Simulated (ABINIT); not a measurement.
TbS: geometry relaxation (part 3 of 3)

TbS (2 atoms in the cell); Kohn-Sham DFT of a periodic cell, LDA, JTH PAW LDA v2.0, spin-polarised (ABINIT 10.8.3); cutoff 544.23 eV, 6×6×6 k-mesh, fermi-dirac of 0.05 eV, collinear spins. The structure derives from an entry of the Crystallography Open Database.

**What the program printed, continued**
```
 ------------------------------------------------------------------------------------------------------------
  Sum:                13.012069     7.309563     20.321632     5.702507
 Total magnetization (from the atomic spheres):                5.702507
 Total magnetization (exact up - dn):                          5.667214

---OUTPUT-----------------------------------------------------------------------

 Cartesian coordinates (xcart) [bohr]
  0.00000000000000E+00  0.00000000000000E+00  0.00000000000000E+00
  5.13915377189627E+00  5.13915377189627E+00  5.13915377189627E+00
 Reduced coordinates (xred)
  0.00000000000000E+00  0.00000000000000E+00  0.00000000000000E+00
  5.00000000000000E-01  5.00000000000000E-01  5.00000000000000E-01
 Cartesian forces (fcart) [Ha/bohr]; max,rms= 0.00000E+00 0.00000E+00 (free atoms)
 -0.00000000000000E+00 -0.00000000000000E+00 -0.00000000000000E+00
 -0.00000000000000E+00 -0.00000000000000E+00 -0.00000000000000E+00
 Gradient of E wrt nuclear positions in reduced coordinates (gred)
  0.00000000000000E+00  0.00000000000000E+00  0.00000000000000E+00
  0.00000000000000E+00  0.00000000000000E+00  0.00000000000000E+00
 Scale of Primitive Cell (acell) [bohr]
  7.26786096333656E+00  7.26786096333656E+00  7.26786096333656E+00
 Real space primitive translations (rprimd) [bohr]
  0.00000000000000E+00  5.13915377189627E+00  5.13915377189627E+00
  5.13915377189627E+00  0.00000000000000E+00  5.13915377189627E+00
  5.13915377189628E+00  5.13915377189628E+00  0.00000000000000E+00
 Unitary Cell Volume (ucvol) [Bohr^3]=  2.71459368035319E+02
 Angles (23,13,12)= [degrees]
  6.00000000000000E+01  6.00000000000000E+01  6.00000000000000E+01
 Lengths [Bohr]
  7.26786096333656E+00  7.26786096333656E+00  7.26786096333656E+00
 Stress tensor in cartesian coordinates (strten) [Ha/bohr^3]
  3.00926499354620E-07  0.00000000000000E+00  0.00000000000000E+00
  0.00000000000000E+00  3.00926499361559E-07  0.00000000000000E+00
  0.00000000000000E+00  0.00000000000000E+00  3.00926499344212E-07
 Total energy (etotal) [Ha]= -1.41141021461288E+02

 Difference of energy with previous step (new-old):
           Absolute (Ha)=-1.40909E-06
           Relative     =-9.98357E-09

--- Iteration: ( 5/50) Internal Cycle: (1/1)
--------------------------------------------------------------------------------

---SELF-CONSISTENT-FIELD CONVERGENCE--------------------------------------------

--- !BeginCycle
iteration_state: {dtset: 1, itime: 5, icycle: 1, }
solver: {iscf: 17, nstep: 80, nline: 4, wfoptalg: 10, }
tolerances: {tolvrs: 1.00E-10, }
...

     iter   Etot(hartree)      deltaE(h)  residm     nres2   difmagsph maxmagsph
 ETOT  1  -141.14102194643    -1.411E+02 3.661E-06 3.438E-04 5.715E+00 5.715E+00
 ETOT  2  -141.14103118616    -9.240E-06 9.552E-08 5.789E-03 1.473E-02 5.730E+00
 ETOT  3  -141.14102129802     9.888E-06 1.884E-05 1.195E-05 1.187E-02 5.718E+00
 ETOT  4  -141.14102148024    -1.822E-07 1.410E-08 4.943E-06 5.174E-05 5.718E+00
 ETOT  5  -141.14102147218     8.060E-09 4.276E-09 3.322E-06 1.048E-04 5.718E+00
 ETOT  6  -141.14102146644     5.738E-09 1.043E-09 9.891E-07 8.953E-05 5.718E+00
 ETOT  7  -141.14102146727    -8.267E-10 1.366E-10 1.389E-06 3.242E-05 5.718E+00
 ETOT  8  -141.14102146501     2.257E-09 3.105E-09 2.522E-08 1.681E-04 5.718E+00
 ETOT  9  -141.14102146500     6.423E-12 4.785E-11 3.433E-09 2.617E-05 5.718E+00
 ETOT 10  -141.14102146501    -9.351E-12 4.493E-12 1.165E-09 4.646E-06 5.718E+00
 ETOT 11  -141.14102146502    -5.059E-12 8.652E-12 3.876E-09 8.640E-06 5.718E+00
 ETOT 12  -141.14102146501     5.997E-12 1.175E-11 7.026E-11 9.313E-06 5.718E+00

 At SCF step   12       nres2   =  7.03E-11 < tolvrs=  1.00E-10 =>converged.

 Cartesian components of stress tensor (hartree/bohr^3)
  sigma(1 1)=  1.40180642E-08  sigma(3 2)=  0.00000000E+00
  sigma(2 2)=  1.40180642E-08  sigma(3 1)=  0.00000000E+00
  sigma(3 3)=  1.40180642E-08  sigma(2 1)=  0.00000000E+00

--- !ResultsGS
iteration_state: {dtset: 1, itime: 5, icycle: 1, }
comment   : Summary of ground state results
lattice_vectors:
- [  0.0000000,   5.1390024,   5.1390024, ]
- [  5.1390024,   0.0000000,   5.1390024, ]
- [  5.1390024,   5.1390024,   0.0000000, ]
lattice_lengths: [   7.26765,    7.26765,    7.26765, ]
lattice_angles: [ 60.000,  60.000,  60.000, ] # degrees, (23, 13, 12)
lattice_volume:   2.7143539E+02
convergence: {deltae:  5.997E-12, res2:  7.026E-11, residm:  1.175E-11, diffor: null, }
etotal    :  -1.41141021E+02
entropy   :   0.00000000E+00
fermie    :   2.19622584E-01
cartesian_stress_tensor: # hartree/bohr^3
- [  1.40180642E-08,   0.00000000E+00,   0.00000000E+00, ]
- [  0.00000000E+00,   1.40180642E-08,   0.00000000E+00, ]
- [  0.00000000E+00,   0.00000000E+00,   1.40180642E-08, ]
pressure_GPa:  -4.1243E-04
xred      :
- [  0.0000E+00,   0.0000E+00,   0.0000E+00, Tb]
- [  5.0000E-01,   5.0000E-01,   5.0000E-01,  S]
cartesian_forces: # hartree/bohr
- [ -0.00000000E+00,  -0.00000000E+00,  -0.00000000E+00, ]
- [ -0.00000000E+00,  -0.00000000E+00,  -0.00000000E+00, ]
force_length_stats: {min:   0.00000000E+00, max:   0.00000000E+00, mean:   0.00000000E+00, }
...

 Integrated electronic and magnetization densities in atomic spheres:
 ------------------------------------------------------------------------------------------------------------
 Radius=ratsph(iatom), smearing ratsm=  0.0000. Diff(up-dn)=approximate z local magnetic moment.
    Atom    Radius    up_density   dn_density  Total(up+dn)  Diff(up-dn)
    1 Tb   2.50266    11.187991     5.470146     16.658138     5.717845
    2  S   1.90380     1.823966     1.839286      3.663251    -0.015320
 ------------------------------------------------------------------------------------------------------------
  Sum:                13.011957     7.309432     20.321389     5.702525
 Total magnetization (from the atomic spheres):                5.702525
 Total magnetization (exact up - dn):                          5.667222

---OUTPUT-----------------------------------------------------------------------

 Cartesian coordinates (xcart) [bohr]
  0.00000000000000E+00  0.00000000000000E+00  0.00000000000000E+00
  5.13900242793429E+00  5.13900242793429E+00  5.13900242793429E+00
 Reduced coordinates (xred)
  0.00000000000000E+00  0.00000000000000E+00  0.00000000000000E+00
  5.00000000000000E-01  5.00000000000000E-01  5.00000000000000E-01
 Cartesian forces (fcart) [Ha/bohr]; max,rms= 0.00000E+00 0.00000E+00 (free atoms)
 -0.00000000000000E+00 -0.00000000000000E+00 -0.00000000000000E+00
 -0.00000000000000E+00 -0.00000000000000E+00 -0.00000000000000E+00
 Gradient of E wrt nuclear positions in reduced coordinates (gred)
  0.00000000000000E+00  0.00000000000000E+00  0.00000000000000E+00
  0.00000000000000E+00  0.00000000000000E+00  0.00000000000000E+00
 Scale of Primitive Cell (acell) [bohr]
  7.26764693065294E+00  7.26764693065294E+00  7.26764693065294E+00
 Real space primitive translations (rprimd) [bohr]
  0.00000000000000E+00  5.13900242793429E+00  5.13900242793429E+00
  5.13900242793429E+00  0.00000000000000E+00  5.13900242793429E+00
  5.13900242793429E+00  5.13900242793429E+00  0.00000000000000E+00
 Unitary Cell Volume (ucvol) [Bohr^3]=  2.71435385958758E+02
 Angles (23,13,12)= [degrees]
  6.00000000000000E+01  6.00000000000000E+01  6.00000000000000E+01
 Lengths [Bohr]
  7.26764693065294E+00  7.26764693065294E+00  7.26764693065294E+00
 Stress tensor in cartesian coordinates (strten) [Ha/bohr^3]
  1.40180642232979E-08  0.00000000000000E+00  0.00000000000000E+00
  0.00000000000000E+00  1.40180642198284E-08  0.00000000000000E+00
  0.00000000000000E+00  0.00000000000000E+00  1.40180642302368E-08
 Total energy (etotal) [Ha]= -1.41141021465012E+02

 Difference of energy with previous step (new-old):
           Absolute (Ha)=-3.72427E-09
           Relative     =-2.63869E-11

 At Broyd/MD step   5, gradients are converged :
  max grad (force/stress) = 1.4018E-06 < tolmxf= 2.0000E-05 ha/bohr (free atoms)

================================================================================

 ----iterations are completed or convergence reached----

 Mean square residual over all n,k,spin=   11.537E-13; max=  11.746E-12
 reduced coordinates (array xred) for    2 atoms
       0.000000000000      0.000000000000      0.000000000000
       0.500000000000      0.500000000000      0.500000000000
 rms dE/dt=  0.0000E+00; max dE/dt=  0.0000E+00; dE/dt below (all hartree)
    1       0.000000000000      0.000000000000      0.000000000000
    2       0.000000000000      0.000000000000      0.000000000000

 cartesian coordinates (angstrom) at end:
    1      0.00000000000000     0.00000000000000     0.00000000000000
    2      2.71944296979311     2.71944296979311     2.71944296979311

 cartesian forces (hartree/bohr) at end:
    1     -0.00000000000000    -0.00000000000000    -0.00000000000000
    2     -0.00000000000000    -0.00000000000000    -0.00000000000000
 frms,max,avg= 0.0000000E+00 0.0000000E+00   0.000E+00  0.000E+00  0.000E+00 h/b

 cartesian forces (eV/Angstrom) at end:
    1     -0.00000000000000    -0.00000000000000    -0.00000000000000
    2     -0.00000000000000    -0.00000000000000    -0.00000000000000
 frms,max,avg= 0.0000000E+00 0.0000000E+00   0.000E+00  0.000E+00  0.000E+00 e/A
 length scales=  7.267646930653  7.267646930653  7.267646930653 bohr
              =  3.845873129982  3.845873129982  3.845873129982 angstroms
 Fermi (or HOMO) energy (hartree) =   0.21962   Average Vxc (hartree)=  -0.41143
 Magnetization (Bohr magneton)=  5.66722879E+00
 Total spin up =  1.53336144E+01   Total spin down =  9.66638560E+00
 Eigenvalues (hartree) for nkpt=  16  k points, SPIN UP:
 kpt#   1, nband= 21, wtk=  0.00463, kpt=  0.0000  0.0000  0.0000 (reduced coord)
  -1.47883   -0.61686   -0.61686   -0.61686   -0.32181    0.05348    0.05348    0.05348
   0.07046    0.07561    0.07561    0.07561    0.14070    0.14070    0.14070    0.22634
   0.22634    0.22634    0.26118    0.26118    0.28773
      occupation numbers for kpt#   1
   1.00000    1.00000    1.00000    1.00000    1.00000    1.00000    1.00000    1.00000
   1.00000    1.00000    1.00000    1.00000    1.00000    1.00000    1.00000    0.02518
   0.02518    0.02518    0.00000    0.00000    0.00000
 prteigrs : prtvol=0 or 1, do not print more k-points.

 Eigenvalues (hartree) for nkpt=  16  k points, SPIN DOWN:
 kpt#   1, nband= 21, wtk=  0.00463, kpt=  0.0000  0.0000  0.0000 (reduced coord)
  -1.39143   -0.55281   -0.55281   -0.55281   -0.32032    0.10346    0.10346    0.10346
   0.21825    0.22898    0.22898    0.22898    0.23984    0.23984    0.23984    0.24638
   0.24638    0.24638    0.27915    0.27915    0.29299
      occupation numbers for kpt#   1
   1.00000    1.00000    1.00000    1.00000    1.00000    1.00000    1.00000    1.00000
   0.67862    0.00610    0.00610    0.00610    0.00002    0.00002    0.00002    0.00000
   0.00000    0.00000    0.00000    0.00000    0.00000
 prteigrs : prtvol=0 or 1, do not print more k-points.

--- !EnergyTerms
iteration_state     : {dtset: 1, itime: 5, icycle: 1, }
comment             : Components of total free energy in Hartree
kinetic             :  1.62376270737131E+01
hartree             :  3.21198589553046E+01
xc                  : -9.36468881583292E+00
Ewald energy        : -1.00634771542613E+02
psp_core            :  8.39960602456342E+00
local_psp           : -6.96829951232250E+01
PAW spherical_terms : -1.82127064924073E+01
internal            : -1.41138069920497E+02
'-kT*entropy'       : -2.95508601638593E-03
total_energy        : -1.41141025006513E+02
total_energy_eV     : -3.84064294660590E+03
...

--- !EnergyTermsDC
iteration_state     : {dtset: 1, itime: 5, icycle: 1, }
comment             : '"Double-counting" decomposition of free energy'
band_energy         : -5.78668757976538E+00
Ewald energy        : -1.00634771542613E+02
psp_core            :  8.39960602456342E+00
xc_dc               : -3.02525176320370E+01
PAW spherical_terms : -1.28636956491437E+01
internal            : -1.41138066378995E+02
'-kT*entropy'       : -2.95508601638593E-03
total_energy_dc     : -1.41141021465012E+02
total_energy_dc_eV  : -3.84064285023673E+03
...

--- !EnergyTermsWithPAWCore
iteration_state     : {dtset: 1, itime: 5, icycle: 1, }
comment             : 'Components of total free energy, including PAW core contributions'
Total energy        : -1.20996888883058E+04
Total energy DC     : -1.20996888847643E+04
Total energy (eV)   : -3.29249307795893E+05
Total energy DC (eV): -3.29249307699524E+05
...

 Cartesian components of stress tensor (hartree/bohr^3)
  sigma(1 1)=  1.40180642E-08  sigma(3 2)=  0.00000000E+00
  sigma(2 2)=  1.40180642E-08  sigma(3 1)=  0.00000000E+00
  sigma(3 3)=  1.40180642E-08  sigma(2 1)=  0.00000000E+00

-Cartesian components of stress tensor (GPa)         [Pressure= -4.1243E-04 GPa]
- sigma(1 1)=  4.12425688E-04  sigma(3 2)=  0.00000000E+00
- sigma(2 2)=  4.12425688E-04  sigma(3 1)=  0.00000000E+00
- sigma(3 3)=  4.12425689E-04  sigma(2 1)=  0.00000000E+00

== END DATASET(S) ==============================================================
================================================================================

 -outvars: echo values of variables after computation  --------
            acell      7.2676469307E+00  7.2676469307E+00  7.2676469307E+00 Bohr
           etotal     -1.4114102147E+02
            fcart     -0.0000000000E+00 -0.0000000000E+00 -0.0000000000E+00
                      -0.0000000000E+00 -0.0000000000E+00 -0.0000000000E+00
            rprim      0.0000000000E+00  7.0710678119E-01  7.0710678119E-01
                       7.0710678119E-01  0.0000000000E+00  7.0710678119E-01
                       7.0710678119E-01  7.0710678119E-01  0.0000000000E+00
           strten      1.4018064223E-08  1.4018064220E-08  1.4018064230E-08
                       0.0000000000E+00  0.0000000000E+00  0.0000000000E+00
           xangst      0.0000000000E+00  0.0000000000E+00  0.0000000000E+00
                       2.7194429698E+00  2.7194429698E+00  2.7194429698E+00
             xred      0.0000000000E+00  0.0000000000E+00  0.0000000000E+00
                       5.0000000000E-01  5.0000000000E-01  5.0000000000E-01
 Calculation completed.
```

**Trajectory as extended XYZ (Å, eV, eV/Å), 5 frames, from step=0 to step=4**
```
2
Lattice="0.0000 2.7580 2.7580 2.7580 0.0000 2.7580 2.7580 2.7580 0.0000" Properties=species:S:1:pos:R:3:forces:R:3 step=0 energy=-3840.62136
Tb    0.0000    0.0000    0.0000    0.0000   0.0000   0.0000
S     2.7580    2.7580    2.7580    0.0000   0.0000   0.0000
2
Lattice="0.0000 2.7473 2.7473 2.7473 0.0000 2.7473 2.7473 2.7473 0.0000" Properties=species:S:1:pos:R:3:forces:R:3 step=1 energy=-3840.63151
Tb    0.0000    0.0000    0.0000    0.0000   0.0000   0.0000
S     2.7473    2.7473    2.7473    0.0000   0.0000   0.0000
2
Lattice="0.0000 2.7179 2.7179 2.7179 0.0000 2.7179 2.7179 2.7179 0.0000" Properties=species:S:1:pos:R:3:forces:R:3 step=2 energy=-3840.64281
Tb    0.0000    0.0000    0.0000    0.0000   0.0000   0.0000
S     2.7179    2.7179    2.7179    0.0000   0.0000   0.0000
2
Lattice="0.0000 2.7195 2.7195 2.7195 0.0000 2.7195 2.7195 2.7195 0.0000" Properties=species:S:1:pos:R:3:forces:R:3 step=3 energy=-3840.64285
Tb    0.0000    0.0000    0.0000    0.0000   0.0000   0.0000
S     2.7195    2.7195    2.7195    0.0000   0.0000   0.0000
2
Lattice="0.0000 2.7194 2.7194 2.7194 0.0000 2.7194 2.7194 2.7194 0.0000" Properties=species:S:1:pos:R:3:forces:R:3 step=4 energy=-3840.64285
Tb    0.0000    0.0000    0.0000    0.0000   0.0000   0.0000
S     2.7194    2.7194    2.7194    0.0000   0.0000   0.0000
```

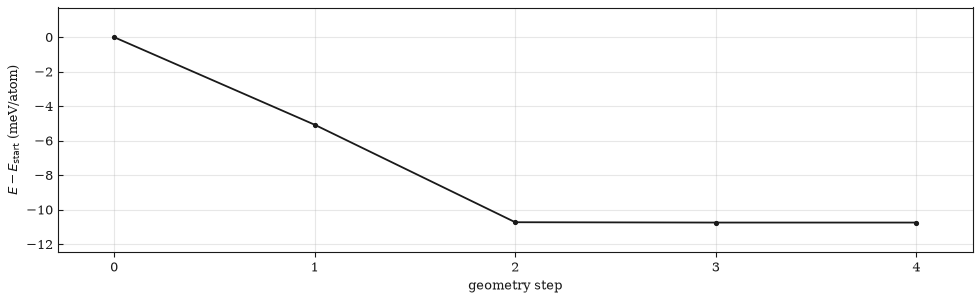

**Figure 1.** Progress of the relaxation, step by step (steps are counted from 0).

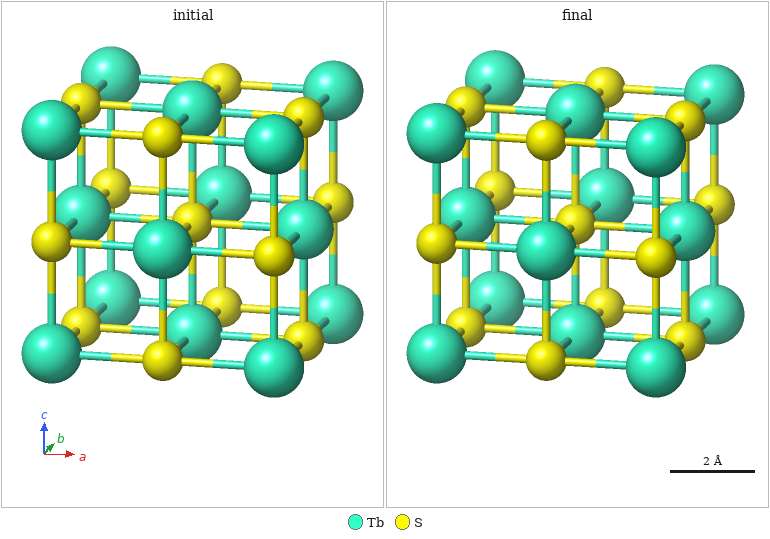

**Figure 2.** Before (left) and after (right) the relaxation, at one scale (ball-and-stick view of the cell 4 times as large as that of the calculation, set on its symmetry axes, seen slightly off an axis). The atoms keep their places relative to the cell (all moves are under 0.005 Å). The volume changes by −4.1 %, with a = b = c 5.516 → 5.439 Å (−1.4 %). Among the contacts that change: Tb1–S2 2.758 → 2.719 Å. The space group stays Fm-3m (No. 225). After 4 geometry steps the energy has fallen by 10.7 meV per atom. All forces vanish by symmetry, so only the cell relaxes. (Atoms are counted from 1 in the order of the input.)

This output came from the following input.

**The input**
```
# Pseudopotentials
pp_dirpath "./"
pseudos "Tb.LDA_PW-JTH.xml, S.LDA_PW-JTH.xml"

# Structure
acell 7.3706896757 7.3706896757 7.3706896757
rprim
     0.0000000000     0.7071067812     0.7071067812
     0.7071067812     0.0000000000     0.7071067812
     0.7071067812     0.7071067812     0.0000000000
ntypat 2
znucl 65 16
natom 2
typat 1 2
chkprim 0
chksymtnons 0
tolsym 1.0e-6
xred
            0.0            0.0            0.0
            1/2            1/2            1/2

# Plane-wave basis
ecut 20.0
pawecutdg 40.0
ecutsm 0.5

# k points
kptopt 1
ngkpt 6 6 6
nshiftk 1
shiftk 0.0 0.0 0.0

# Exchange and correlation
ixc 7

# Bands and occupations
nband 21
occopt 3
tsmear 0.00183747

# Spin
nsppol 2
spinat
     0.0000000000     0.0000000000     6.0000000000
     0.0000000000     0.0000000000     0.0000000000

# SCF cycle
nstep 80
tolvrs 1.0e-10

# Output
iomode 3
prteig 0
prtebands 0
prtwf 0
prtden 0

# Relaxation
ionmov 2
optcell 2
ntime 50
tolmxf 2.0e-5
dilatmx 1.08
```

Command:
```bash
abinit run.abi > log 2>&1
```

**Summary**

- outcome: converged
- space group (tolerance 0.01 Å): Fm-3m (225)
- electrons treated: 25
- free energy: −3840.6429 eV
- Fermi energy: 5.976 eV
- gap on the k-point mesh: none (metallic)
- net moment of the cell: 5.67 μB
- pressure: 0.00 GPa
- final volume: 40.22 Å³
- largest force (length of the vector) at the end: under 0.001 eV/Å
- final cell: a = 3.846 Å, b = 3.846 Å, c = 3.846 Å, α = 60.00°, β = 60.00°, γ = 60.00°
- hardware: 1 thread of Arm Neoverse V1, 24 GiB of memory available, shared host
- wall time: 6 min
- peak memory: 0.17 GiB
